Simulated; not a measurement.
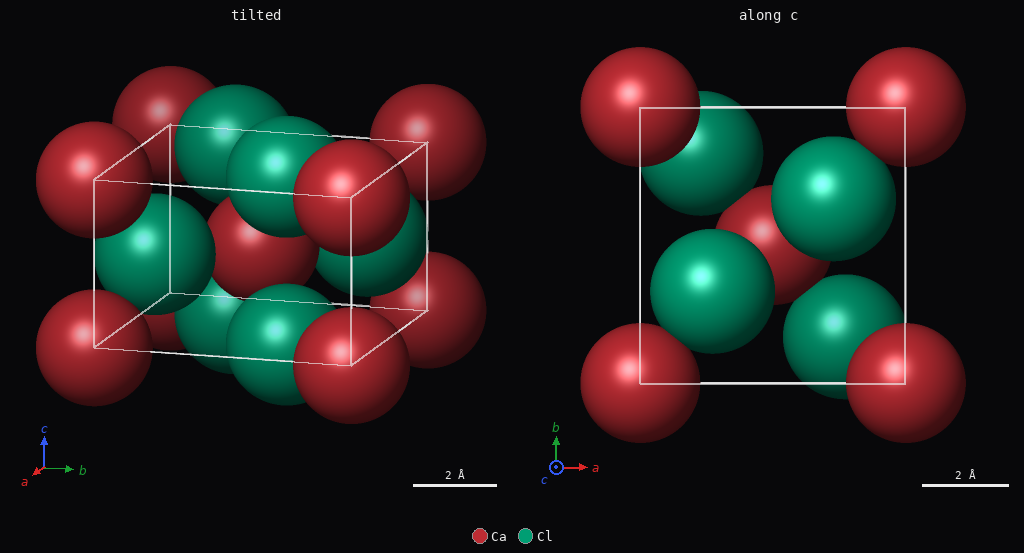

We look at a space-filling model of the crystal slightly off an axis and along the c axis. The wireframe shows the conventional unit cell.

CaCl$_{2}$, space group Pnnm (No. 58), a = 6.247 Å, b = 6.492 Å, c = 4.153 Å, α = 90.00°, β = 90.00°, γ = 90.00°. The structure was taken from a structure as deposited in the Crystallography Open Database. Earlier steps of the study, as a rule a relaxation of our own, may have changed the cell and positions, so they can lie some per cent off the listed ones. It went into a calculation with the program.

This one geometry was computed with an electronic-structure code (DFT, plane waves, PAW) at six levels of theory: LDA, HSE06, PBE0, dielectric-dependent PBE0 (fraction 1/eps_inf of PBE), PBE and Hartree-Fock. It was relaxed beforehand with r2SCAN.

> Which level gives the highest pressure at this volume, and what does that say about its equilibrium volume?

Highest: Hartree-Fock (3.7 GPa), which points to the largest equilibrium volume. Lowest, with the smallest volume: LDA (-2.8 GPa). Levels within 0.5 GPa of each other can't be told apart.

> How does the band gap change with the level of theory?

LDA: a gap of 5.16 eV, direct; PBE: a gap of 5.44 eV, direct; HSE06: a gap of 7.03 eV, direct; PBE0: a gap of 7.79 eV, direct; dielectric-dependent PBE0 (fraction 1/eps_inf of PBE): a gap of 8.71 eV, direct; Hartree-Fock: a gap of 14.16 eV, direct.

> Collect the results in a table.

| level | cutoff (eV) | k-mesh of the run's cell | gap (eV) | pressure (GPa) |
| --- | --- | --- | --- | --- |
| LDA | 420 | 4×4×6 | 5.16 | -2.8 |
| HSE06 | 420 | 2×2×4 | 7.03 | 0.5 |
| PBE0 | 420 | 2×2×4 | 7.79 | 0.4 |
| dielectric-dependent PBE0 (fraction 1/eps_inf of PBE) | 420 | 2×2×4 | 8.71 | 0.2 |
| PBE | 420 | 4×4×6 | 5.44 | 0.8 |
| Hartree-Fock | 420 | 2×2×4 | 14.16 | 3.7 |

Gaps are taken on the k-mesh or band path of each run.

Run times: 6 timed runs behind this (inputs of 6 atoms) needed 3.8 to 34 s of wall time each (median 25 s), on 2 threads of AMD EPYC 7R13 (Zen 3), plus one NVIDIA H100 GPU for 4 of the runs. For example: LDA single point, 3.8 s on 2 threads; PBE band structure, 8.7 s on 2 threads; HSE06 single point, 28 s on one NVIDIA H100 GPU, with 2 threads; PBE0 single point, 34 s on one NVIDIA H100 GPU, with 2 threads. The times give a sense of scale, and aren't a controlled comparison. The hosts were shared with other jobs. The program was a development build.
